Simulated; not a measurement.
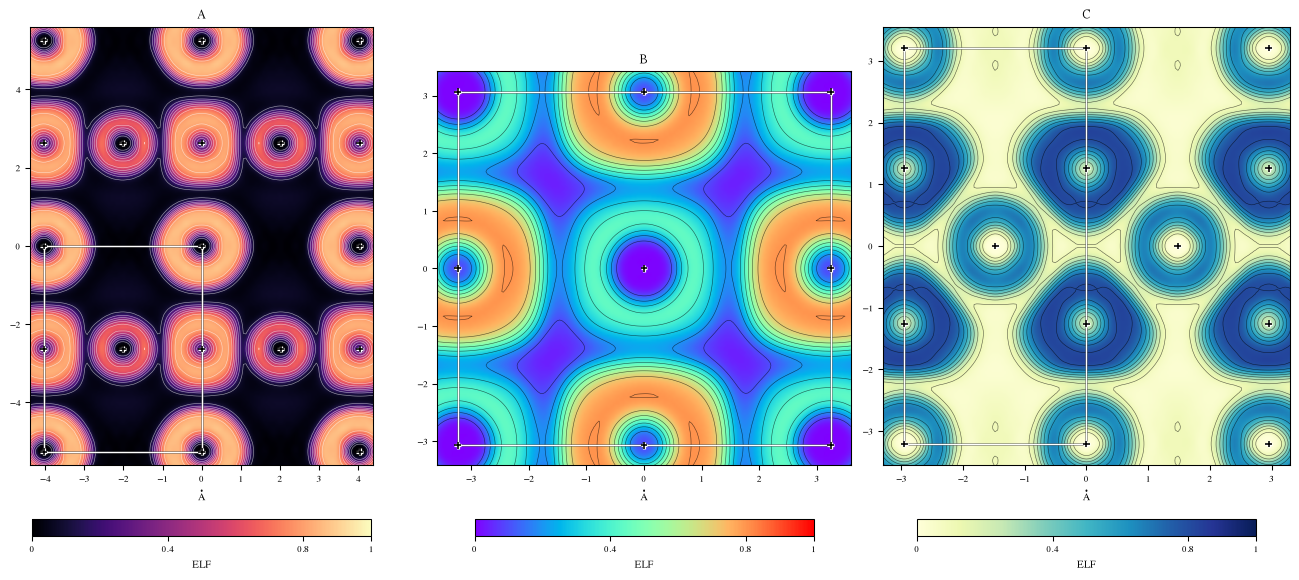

The electron localisation function of 3 systems, each on a plane through atoms (crosses mark nuclei in the plane).

The calculation used DFT, r2SCAN, plane waves, PAW.

System 1: TiO2, the (11̄0) plane of the conventional cell. Space group Pnnm; started from the measured structure prototype, which need not be the ambient phase; changed on purpose from its base cell (uniaxial y strain -2.7%); computed pressure about 6 GPa in this cell; computed without spin polarisation.

```yaml
crystal:
  lattice:
    - [0.00000, 4.47089, 0.00000]
    - [4.59685, 0.00000, 0.00000]
    - [0.00000, 0.00000, -2.95350]
  atoms:
    - { symbol: Ti, position: [0.00000, 0.00000, 0.00000] }
    - { symbol: Ti, position: [0.50000, 0.50000, 0.50000] }
    - { symbol: O, position: [0.29577, 0.31168, 0.00000] }
    - { symbol: O, position: [0.79577, 0.18832, 0.50000] }
    - { symbol: O, position: [0.70423, 0.68832, 0.00000] }
    - { symbol: O, position: [0.20423, 0.81168, 0.50000] }
```

System 2: SrTiO3, the (11̄0) plane of the conventional cell. Space group P4/mmm; a cell that goes back to a database of computed crystals (as listed there, or changed since), not necessarily the ambient phase; started from the database structure prototype, which need not be the ambient phase; changed on purpose from its base cell (epitaxial xy strain -4.8%); computed pressure about 17 GPa in this cell; computed without spin polarisation.

```
CELL_PARAMETERS angstrom
3.71893 0.00000 0.00000
0.00000 3.71893 0.00000
0.00000 0.00000 4.03910
ATOMIC_POSITIONS crystal
Sr 0.00000 0.00000 0.00000
Ti 0.50000 0.50000 0.50000
O 0.50000 0.00000 0.50000
O 0.50000 0.50000 0.00000
O 0.00000 0.50000 0.50000
```

System 3: PbSe, the (11̄0) plane of the conventional cell. Space group I4/mmm; started from the measured structure prototype, which need not be the ambient phase; changed on purpose from its base cell (uniaxial z strain +5.5%).

```xyz
4
Lattice="3.0697 -3.0697 0.0000 3.0697 3.0697 0.0000 0.0000 0.0000 6.4740" Properties=species:S:1:pos:R:3 pbc="T T T"
Pb    0.0000    0.0000    0.0000
Pb    3.0697    0.0000    3.2370
Se    3.0697    0.0000    0.0000
Se    0.0000    0.0000    3.2370
```

**Match each panel to its system.**

Panel A is system 2, SrTiO3: the plane holds Sr, Ti and O. Sr–O (2.63 Å): the ELF is about 0.05 at the midpoint; a closed-shell, largely ionic contact. Panel B is system 3, PbSe: the plane holds Pb and Se. Pb–Se (3.07 Å): the ELF is about 0.30 at the midpoint. Panel C is system 1, TiO2: the plane holds Ti and O. Ti–O (1.95 Å): the ELF peaks at about 0.85 in the valence shell of O, 0.6 Å from its nucleus, and is about 0.20 at the midpoint: no localised pair shows between them.

Timing: 3 timed runs behind this (r2SCAN single point; inputs of 2 to 6 atoms) needed 3.9 to 7.4 s of wall time each, on 4 threads of Arm Neoverse V1. Launch command: `dft run input.yaml --threads 4 --pin off --max-ram 5529MiB --backend cpu --events-out ev --progress --plain --runs-dir out`. The hosts were shared with other jobs. The program was a development build.
